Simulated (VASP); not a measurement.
# Energy of IrO$_{2}$ along an even scaling of the cell

System: IrO$_{2}$ (Pa-3, 12 atoms in the cell).
Method: Kohn-Sham DFT of a periodic cell, PBE, VASP PAW PBE potentials, recommended, no spin polarisation (VASP 6.6.1).

The 7 runs differ only in the geometry, by an even scaling of the cell at fixed fractional positions. The structure derives from a Materials Project entry.

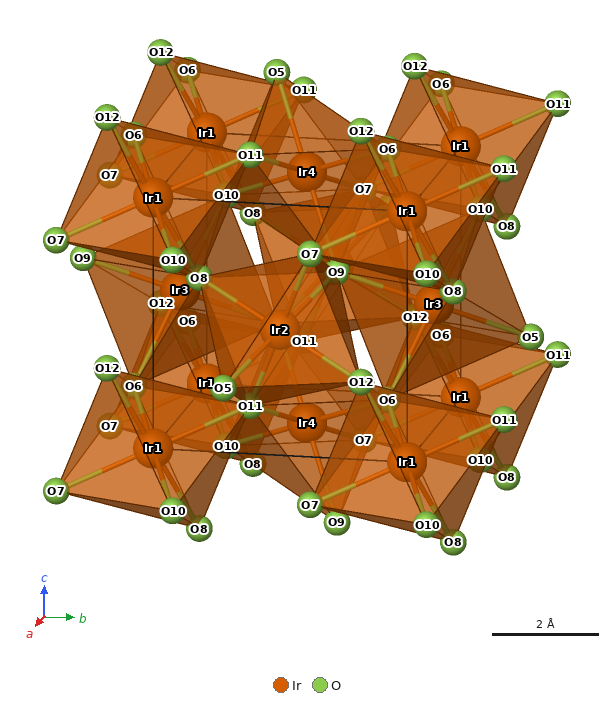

Figure 1. The structure of run 4 (polyhedral view of the cell of the calculation, seen slightly off an axis; polyhedra are completed across the faces of the cell; atoms are numbered from 1 in the order of the input).

**INCAR of run 4**
```
SYSTEM = IrO2
PREC     = Accurate       ! precision mode
ENCUT    = 520            ! plane-wave cutoff, eV
EDIFF    = 1E-7           ! SCF threshold, eV
ISMEAR   = -1             ! smearing method
SIGMA    = 0.05           ! smearing width, eV
LREAL    = .FALSE.        ! projectors in reciprocal space
LASPH    = .TRUE.         ! aspherical terms in the spheres
NELM     = 100            ! most SCF steps
ALGO     = Normal         ! electronic algorithm
ISIF     = 2              ! what is computed and relaxed
LWAVE    = .FALSE.        ! write WAVECAR
LCHARG   = .FALSE.        ! write CHGCAR
GGA      = PE             ! functional
NBANDS   = 54             ! bands
```

**KPOINTS of run 4**
```
regular mesh
0
G
  6 6 6
  0 0 0
```

**POSCAR of run 4**
```
IrO2
1.0
    4.9033745779      0.0000000000      0.0000000000
    0.0000000000      4.9033745779      0.0000000000
    0.0000000000      0.0000000000      4.9033745779
Ir O
4 8
Direct
    0.0000000000      0.0000000000      0.0000000000
    0.0000000000      0.5000000000      0.5000000000
    0.5000000000      0.0000000000      0.5000000000
    0.5000000000      0.5000000000      0.0000000000
    0.3498653600      0.3498653600      0.3498653600
    0.6501346400      0.8498653600      0.1501346400
    0.1501346400      0.6501346400      0.8498653600
    0.8498653600      0.1501346400      0.6501346400
    0.6501346400      0.6501346400      0.6501346400
    0.3498653600      0.1501346400      0.8498653600
    0.8498653600      0.3498653600      0.1501346400
    0.1501346400      0.8498653600      0.3498653600
```

Command:
```bash
cat potpaw_PBE.64/Ir/POTCAR potpaw_PBE.64/O/POTCAR > POTCAR
mpirun -np 1 vasp_std > vasp.out
```

Run 2 has the same physical settings and fractional positions; its lattice vectors (Å) are:
```
   4.837105    0.000000    0.000000
   0.000000    4.837105    0.000000
   0.000000    0.000000    4.837105
```

**Results, with one run withheld**

| run | volume per atom (Å³) | free energy per atom, from the lowest run given (meV) | pressure (GPa) |
| --- | --- | --- | --- |
| 1 | 9.235 | 64.12 | 28.72 |
| 2 | 9.431 | ? | ? |
| 3 | 9.628 | 13.98 | 12.22 |
| 4 | 9.824 | 2.97 | 5.29 |
| 5 | 10.021 | 0.00 | −0.88 |
| 6 | 10.217 | 4.16 | −6.37 |
| 7 | 10.414 | 14.69 | −11.24 |

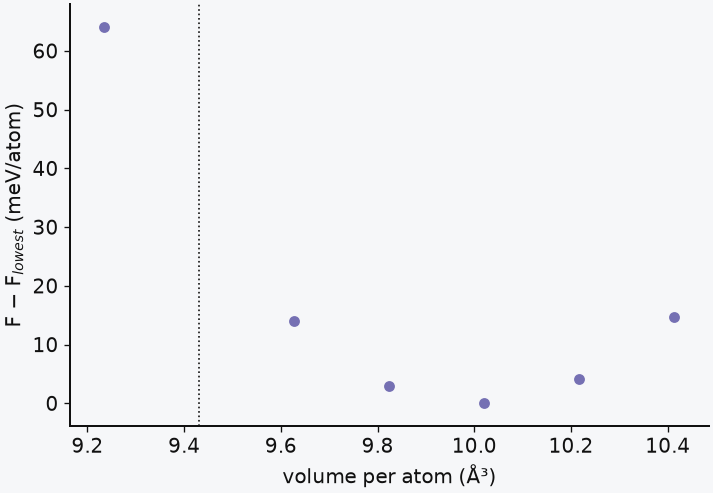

Figure 2. Free energy per atom of the runs given; the dotted line marks run 2.

Estimate the energy of run 2 from the others.

A cubic polynomial in V^(−2/3) (the Birch–Murnaghan form), fitted to the 6 runs given, misses them by at most 0.02 meV per atom. With x = V^(−2/3) − 0.21723 Å⁻², it reads F = 1.4327 + 1639.8 x + 4.5849e+05 x² + 9.6443e+05 x³ (meV per atom). At run 2 it gives 34.04 meV per atom, and the run itself gives 33.99. The slope of the fit gives a pressure −dF/dV of 20.31 GPa there, and the run prints 19.99 GPa. The two needn't agree exactly: the fit is approximate, and the printed stress carries an error of its own. The fit has its minimum at 10.001 Å³ per atom, where V d²F/dV² gives 300 GPa. Cell shape and fractional positions are held, so this is the stiffness under even scaling; the relaxed bulk modulus wasn't computed.

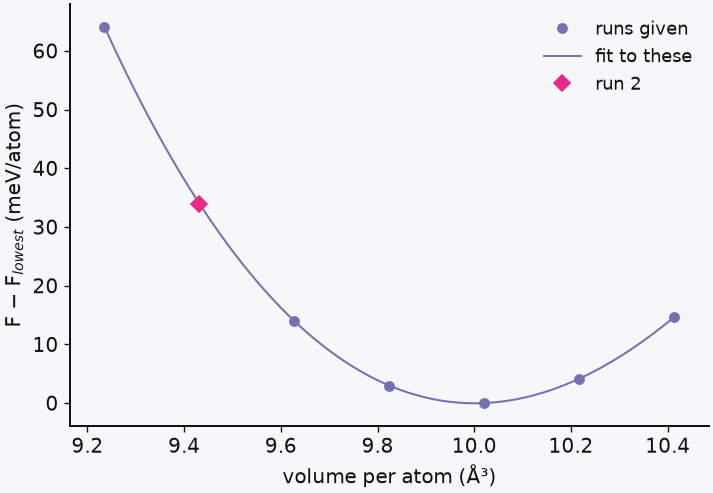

Figure 3. The fit and the withheld run.

**OSZICAR and lines of OUTCAR (run 2)**
```
N       E                     dE             d eps       ncg     rms          rms(c)
DAV:   1     0.101762911809E+04    0.10176E+04   -0.41737E+04  2592   0.159E+03
DAV:   2     0.189650717775E+02   -0.99866E+03   -0.95018E+03  2652   0.470E+02
DAV:   3    -0.942568515333E+02   -0.11322E+03   -0.10702E+03  3244   0.169E+02
DAV:   4    -0.989124127780E+02   -0.46556E+01   -0.45913E+01  3052   0.347E+01
DAV:   5    -0.990639104367E+02   -0.15150E+00   -0.15122E+00  3394   0.574E+00    0.695E+01
DAV:   6    -0.847113453721E+02    0.14353E+02   -0.72324E+01  3818   0.597E+01    0.315E+01
DAV:   7    -0.833198901088E+02    0.13915E+01   -0.10595E+01  3880   0.320E+01    0.219E+01
DAV:   8    -0.830204499999E+02    0.29944E+00   -0.12712E+00  3872   0.100E+01    0.903E-01
DAV:   9    -0.830148368380E+02    0.56132E-02   -0.92609E-02  2832   0.173E+00    0.682E-01
DAV:  10    -0.830118381605E+02    0.29987E-02   -0.14573E-02  3088   0.992E-01    0.695E-01
DAV:  11    -0.830115111418E+02    0.32702E-03   -0.15766E-03  3198   0.216E-01    0.768E-02
DAV:  12    -0.830115162404E+02   -0.50986E-05   -0.18689E-04  3356   0.920E-02    0.200E-02
DAV:  13    -0.830115142693E+02    0.19710E-05   -0.13207E-05  3814   0.393E-02    0.835E-03
DAV:  14    -0.830115137210E+02    0.54835E-06   -0.16688E-06  3148   0.880E-03    0.302E-03
DAV:  15    -0.830115135970E+02    0.12403E-06   -0.38270E-07  2156   0.595E-03    0.795E-04
DAV:  16    -0.830115135793E+02    0.17705E-07   -0.51343E-08  1662   0.217E-03
   1 F= -.83011514E+02 E0= -.82970056E+02  d E =-.829160E-01
[... from OUTCAR:]
  free energy    TOTEN  =       -83.01151358 eV
  energy without entropy =      -82.92859758  energy(sigma->0) =      -82.97005558
 E-fermi :   7.7275     XC(G=0): -12.9452     alpha+bet :-13.1440
  free  energy   TOTEN  =       -83.0115135793 eV
  energy  without entropy=      -82.9285975799  energy(sigma->0) =      -82.97005558
```

Notes: Spin–orbit coupling is left out, which matters for Ir.

Wall time of the runs with 12 atoms in the input: PBE single point, 83 s; PBE equation of state (6 runs), 81 s to 2.5 min each. They ran on one MPI rank of Intel Xeon 6975P-C (Granite Rapids). Each time covers all that its run computed. The hosts were shared with other jobs.
